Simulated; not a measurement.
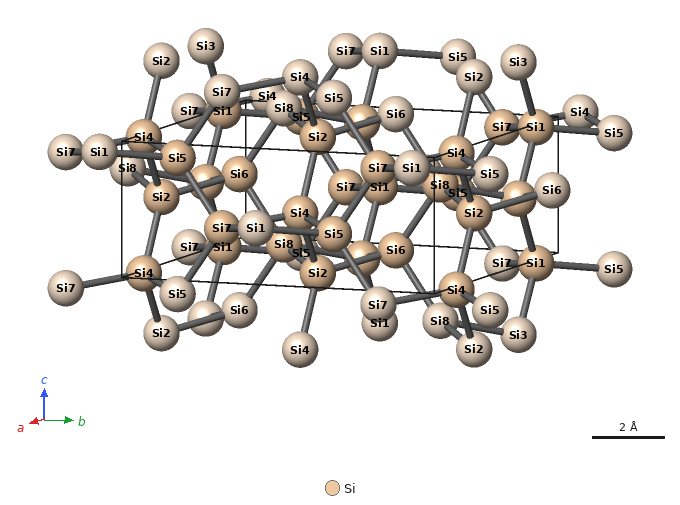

Figure 1. The input geometry of run 1 (ball-and-stick view of the cell 2 times as large as that of the calculation, set on its symmetry axes, seen slightly off an axis; neighbours outside the cell are drawn fainter; atoms are numbered from 1 in the order of the input). An atom can appear more than once, as a periodic image.

## Two runs on Si

System: Si (Amm2, 8 atoms in the cell).
Method of run 1: DFT PBEsol, scalar-relativistic, plane waves, PAW, PAW set soft_1, no spin polarisation.

The structure derives from a Materials Project entry. Text and figures count atoms from 1; the logs count them from 0 in places.

### Input file, run 1
```yaml
crystal:
  lattice:
    - [0.0, 0.0, 3.8373624245]
    - [3.3221878745, -3.3221878745, -1.9186812122]
    - [6.644375749, 6.644375749, 0.0]
  atoms:
    - { symbol: Si, position: [-0.023960626, 0.0, 0.1787304307] }
    - { symbol: Si, position: [0.4944611971, 0.0, 0.6787304307] }
    - { symbol: Si, position: [0.4944611971, 0.0, 0.3212695693] }
    - { symbol: Si, position: [-0.023960626, 0.0, 0.8212695693] }
    - { symbol: Si, position: [0.7208360013, 0.6425391386, 0.0] }
    - { symbol: Si, position: [0.4512025662, 0.6425391386, 0.5] }
    - { symbol: Si, position: [0.0782968627, 0.3574608614, 0.0] }
    - { symbol: Si, position: [0.8086634276, 0.3574608614, 0.5] }
basis:
  ecutwfc: 420
kpoints:
  mp_grid: { grid: [10, 10, 4] }
hamiltonian:
  xc: pbesol
  pseudopotentials: { kind: paw, paw: { folder: soft_1 } }
scf:
  occupations: { method: gaussian, width: 0.03 }
output:
  forces: true
  stress: true
  eigenvalues: true
```

Command:
```bash
dft run input.yaml --threads 2 --pin off --max-ram 4096MiB --backend cpu --events-out ev --progress --plain --runs-dir out
```

Hardware: 2 threads of Arm Neoverse N1, 98 GiB of memory available, shared host.

### Output, shortened to warnings, some set-up lines, iterations and results (run 1)
```
Warning: [file] the record states the generating functional pbe (its physics header spells it `PBE`), which answers neither for hamiltonian.xc's functional nor for the pbesol family's — results may be inconsistent (PPs are generated against a specific XC)
Basis set: ecut = 420 eV, 3315 PW (Γ), exchange–correlation on 54×72×128 points (8 copies of the dense FFT grid, shifted against one another)
Symmetry: 4 space group operations
k-points: 93 of 400 (time reversal used)
Initial density: superposition of atomic densities (chi_scale 0.1, normalization cell)
[...]
SCF iter   1: F=—  HF=-4971.440182 eV  |F-HF|=—  |Δ(HF+E_count)|=         —  Δρ=4.38e-2  dr2=3.32e0  ethr=3.10e-3  ⟨swp⟩=8.7  Hψ=14802  notcnv=0
SCF iter   2: F=—  HF=-4970.736693 eV  |F-HF|=—  |Δ(HF+E_count)|=   7.03e-1  Δρ=2.43e-2  dr2=1.07e0  ethr=3.10e-3  ⟨swp⟩=2.1  Hψ=3419  notcnv=0  defer=160
SCF iter   3: F=—  HF=-4970.427622 eV  |F-HF|=—  |Δ(HF+E_count)|=   3.09e-1  Δρ=2.38e-3  dr2=1.20e-2  ethr=3.10e-3  ⟨swp⟩=2.9  Hψ=3922  notcnv=0  defer=160
SCF iter   4: F=—  HF=-4970.432786 eV  |F-HF|=—  |Δ(HF+E_count)|=   5.16e-3  Δρ=5.73e-4  dr2=2.12e-3  ethr=3.75e-5  ⟨swp⟩=2.6  Hψ=3924  notcnv=0  defer=234
SCF iter   5: F=—  HF=-4970.433098 eV  |F-HF|=—  |Δ(HF+E_count)|=   3.13e-4  Δρ=1.85e-4  dr2=1.90e-4  ethr=6.63e-6  ⟨swp⟩=2.2  Hψ=2842  notcnv=0  defer=234
SCF iter   6: F=—  HF=-4970.433149 eV  |F-HF|=—  |Δ(HF+E_count)|=   5.10e-5  Δρ=7.09e-5  dr2=1.59e-5  ethr=5.93e-7  ⟨swp⟩=2.5  Hψ=3293  notcnv=0  defer=234
SCF iter   7: F=—  HF=-4970.433159 eV  |F-HF|=—  |Δ(HF+E_count)|=   9.68e-6  Δρ=1.63e-5  dr2=7.70e-7  ethr=4.97e-8  ⟨swp⟩=2.5  Hψ=3490  notcnv=0  defer=234
SCF iter   8: F=-4970.433160 eV  HF=-4970.433160 eV  |F-HF|=3.65e-9  |Δ(HF+E_count)|=   6.15e-7  Δρ=3.98e-6  dr2=6.10e-8  ethr=3.13e-10  ⟨swp⟩=13.2  Hψ=13969  notcnv=0
SCF 1 converged in 8 iterations: F = -4970.433160 eV  dr2 = 6.10e-8
SCF converged after 8 iterations
Free energy (F): -4970.433160 eV
Harris-Foulkes:  -4970.433160 eV  (|F-HF|=3.65e-9)
Internal energy: -4970.432776 eV  (E = F + TS)
E sigma→0 (E₀):  -4970.432968 eV
Entropy (-TS):   -0.000384 eV (-0.048 meV/atom)
Fermi energy:    5.769260 eV
--- Per-component energies (eV) ---
  E_band       = 19.673323
  E_kinetic    = 320.827189
  E_local      = -242.845679  (includes V_loc(G=0)·N_el)
  E_nonlocal   = 182.470793
  E_hartree    = 75.515258
  E_xc         = -445.329919
  E_vxc        = -379.746639  (∫ρ·V_xc dr)
  E_paw        = -3981.238873  (= ΣΔE_a)
  E_vpaw       = -12.062785  (= ΣTr[D̂ρ^β])
  E_aug_tail   = 0.000301  (compensation charges beyond the density's cutoff)
  E_ewald      = -880.084332
  E_core_change = 0.252486  (= ΣΔE_core)
  E_smearing   = -0.000384  (= −TS)
  E_closure    = 0.000000  (closes the sum)
  Σ components = -4970.433160   (vs F -4970.433160, Δ=0.00e0)
--- Forces (eV/Å), atoms counted from 1 ---
  atom   1  Si    -0.21319417    -0.21319417     0.19743421
  atom   2  Si    -0.39123186    -0.39123186     0.10383660
  atom   3  Si     0.39123186     0.39123186     0.10383660
  atom   4  Si     0.21319417     0.21319417     0.19743421
  atom   5  Si     0.11436089    -0.11436089     0.53792647
  atom   6  Si     0.33352266    -0.33352266    -0.83919927
  atom   7  Si    -0.11436089     0.11436089     0.53792647
  atom   8  Si    -0.33352266     0.33352266    -0.83919927
  max |Σ_I F_I| component: 3.99e-6 eV/Å
--- Stress (GPa, compression-positive) ---
       -1.392779       0.254678      -0.000000
        0.254678      -1.392779       0.000000
       -0.000000       0.000000      -1.131360
  P = ⅓ Tr σ = -1.3056 GPa (-13.056 kbar)
```

For run 2 the input was changed thus:
```diff
-    - { symbol: Si, position: [-0.023960626, 0.0, 0.1787304307] }
-    - { symbol: Si, position: [0.4944611971, 0.0, 0.6787304307] }
-    - { symbol: Si, position: [0.4944611971, 0.0, 0.3212695693] }
-    - { symbol: Si, position: [-0.023960626, 0.0, 0.8212695693] }
-    - { symbol: Si, position: [0.7208360013, 0.6425391386, 0.0] }
-    - { symbol: Si, position: [0.4512025662, 0.6425391386, 0.5] }
-    - { symbol: Si, position: [0.0782968627, 0.3574608614, 0.0] }
-    - { symbol: Si, position: [0.8086634276, 0.3574608614, 0.5] }
+    - { symbol: Si, position: [-0.0682097693, 0.0, 0.1787304307] }
+    - { symbol: Si, position: [0.4502120537, 0.0, 0.6787304307] }
+    - { symbol: Si, position: [0.4502120537, 0.0, 0.3212695693] }
+    - { symbol: Si, position: [-0.0682097693, 0.0, 0.8212695693] }
+    - { symbol: Si, position: [0.7650851446, 0.6425391386, 0.0] }
+    - { symbol: Si, position: [0.4954517095, 0.6425391386, 0.5] }
+    - { symbol: Si, position: [0.122546006, 0.3574608614, 0.0] }
+    - { symbol: Si, position: [0.8529125709, 0.3574608614, 0.5] }
```

What does this change do to the results?

With the same functional and potentials, run 2 lies 62.7 meV per atom higher. The pressure goes from −1.31 to −2.27 GPa. The largest force goes from 0.963 to 1.642 eV/Å. The number of SCF iterations is the same.

### Output, shortened to warnings, some set-up lines, iterations and results (run 2)
```
Warning: [file] the record states the generating functional pbe (its physics header spells it `PBE`), which answers neither for hamiltonian.xc's functional nor for the pbesol family's — results may be inconsistent (PPs are generated against a specific XC)
Basis set: ecut = 420 eV, 3315 PW (Γ), exchange–correlation on 54×72×128 points (8 copies of the dense FFT grid, shifted against one another)
Symmetry: 4 space group operations
k-points: 93 of 400 (time reversal used)
Initial density: superposition of atomic densities (chi_scale 0.1, normalization cell)
[...]
SCF iter   1: F=—  HF=-4970.881150 eV  |F-HF|=—  |Δ(HF+E_count)|=         —  Δρ=4.24e-2  dr2=3.18e0  ethr=3.10e-3  ⟨swp⟩=8.5  Hψ=14667  notcnv=0
SCF iter   2: F=—  HF=-4970.287781 eV  |F-HF|=—  |Δ(HF+E_count)|=   5.93e-1  Δρ=2.52e-2  dr2=1.23e0  ethr=3.10e-3  ⟨swp⟩=1.1  Hψ=2988  notcnv=0  defer=41
SCF iter   3: F=—  HF=-4969.925126 eV  |F-HF|=—  |Δ(HF+E_count)|=   3.63e-1  Δρ=3.32e-3  dr2=2.84e-2  ethr=3.10e-3  ⟨swp⟩=2.8  Hψ=3834  notcnv=0  defer=41
SCF iter   4: F=—  HF=-4969.931281 eV  |F-HF|=—  |Δ(HF+E_count)|=   6.16e-3  Δρ=1.05e-3  dr2=4.60e-3  ethr=8.88e-5  ⟨swp⟩=2.8  Hψ=3895  notcnv=0  defer=261
SCF iter   5: F=—  HF=-4969.931680 eV  |F-HF|=—  |Δ(HF+E_count)|=   3.99e-4  Δρ=2.54e-4  dr2=2.24e-4  ethr=1.44e-5  ⟨swp⟩=2.9  Hψ=3601  notcnv=0  defer=261
SCF iter   6: F=—  HF=-4969.931809 eV  |F-HF|=—  |Δ(HF+E_count)|=   1.29e-4  Δρ=5.97e-5  dr2=1.71e-5  ethr=7.01e-7  ⟨swp⟩=2.5  Hψ=3459  notcnv=0  defer=261
SCF iter   7: F=—  HF=-4969.931843 eV  |F-HF|=—  |Δ(HF+E_count)|=   3.38e-5  Δρ=1.67e-5  dr2=1.20e-6  ethr=5.35e-8  ⟨swp⟩=2.8  Hψ=3671  notcnv=0  defer=261
SCF iter   8: F=-4969.931844 eV  HF=-4969.931844 eV  |F-HF|=1.84e-8  |Δ(HF+E_count)|=   2.40e-7  Δρ=3.76e-6  dr2=5.58e-8  ethr=3.13e-10  ⟨swp⟩=11.6  Hψ=13897  notcnv=0
SCF 1 converged in 8 iterations: F = -4969.931844 eV  dr2 = 5.58e-8
SCF converged after 8 iterations
Free energy (F): -4969.931844 eV
Harris-Foulkes:  -4969.931844 eV  (|F-HF|=1.84e-8)
Internal energy: -4969.930837 eV  (E = F + TS)
E sigma→0 (E₀):  -4969.931340 eV
Entropy (-TS):   -0.001007 eV (-0.126 meV/atom)
Fermi energy:    5.787552 eV
--- Per-component energies (eV) ---
  E_band       = 20.880402
  E_kinetic    = 318.774117
  E_local      = -234.187110  (includes V_loc(G=0)·N_el)
  E_nonlocal   = 181.899420
  E_hartree    = 72.385554
  E_xc         = -444.606938
  E_vxc        = -378.773637  (∫ρ·V_xc dr)
  E_paw        = -3980.742016  (= ΣΔE_a)
  E_vpaw       = -11.603669  (= ΣTr[D̂ρ^β])
  E_aug_tail   = 0.000305  (compensation charges beyond the density's cutoff)
  E_ewald      = -883.706655
  E_core_change = 0.252486  (= ΣΔE_core)
  E_smearing   = -0.001007  (= −TS)
  E_closure    = -0.000000  (closes the sum)
  Σ components = -4969.931844   (vs F -4969.931844, Δ=0.00e0)
--- Forces (eV/Å), atoms counted from 1 ---
  atom   1  Si    -0.15066961    -0.15066961     0.56792980
  atom   2  Si    -0.70250105    -0.70250105     0.56834811
  atom   3  Si     0.70250105     0.70250105     0.56834811
  atom   4  Si     0.15066961     0.15066961     0.56792980
  atom   5  Si    -0.00875736     0.00875736     0.15705704
  atom   6  Si     0.71562219    -0.71562219    -1.29335060
  atom   7  Si     0.00875736    -0.00875736     0.15705704
  atom   8  Si    -0.71562219     0.71562219    -1.29335060
  max |Σ_I F_I| component: 3.13e-5 eV/Å
--- Stress (GPa, compression-positive) ---
       -2.243272       0.517816      -0.000000
        0.517816      -2.243272       0.000000
       -0.000000       0.000000      -2.319458
  P = ⅓ Tr σ = -2.2687 GPa (-22.687 kbar)
```

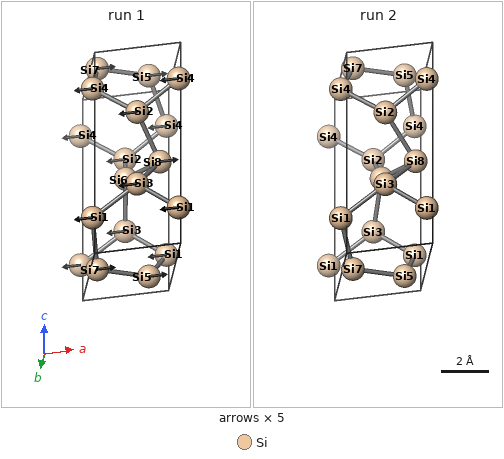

Figure 2. The two input geometries at one scale (ball-and-stick view of the cell of the calculation, seen at an oblique angle). The black arrows on the first give the shifts of the atoms relative to the cell, with their mean removed, magnified 5 times. The largest moves, 0.17 Å, are those of 8 atoms (Si1, Si2, Si3, Si4 and others). (The mean shift of all atoms is removed.) The cell doesn't change. Among the contacts that change: Si2–Si6 2.431 → 2.526 Å, Si1–Si5 2.393 → 2.376 Å.

### The two runs side by side

```tsv
quantity	run 1	run 2
outcome	converged	converged
free energy per atom (eV)	−621.3041	−621.2415
gap on the mesh (eV)	0.00	0.00
pressure (GPa)	−1.31	−2.27
largest force (eV/Å)	0.963	1.642
SCF iterations	8	8
irreducible k-points	93	93
plane waves at Γ	3315	3315
wall time (shared host)	31 s	33 s
```

For both runs: Warnings: the PAW datasets were made with another functional.
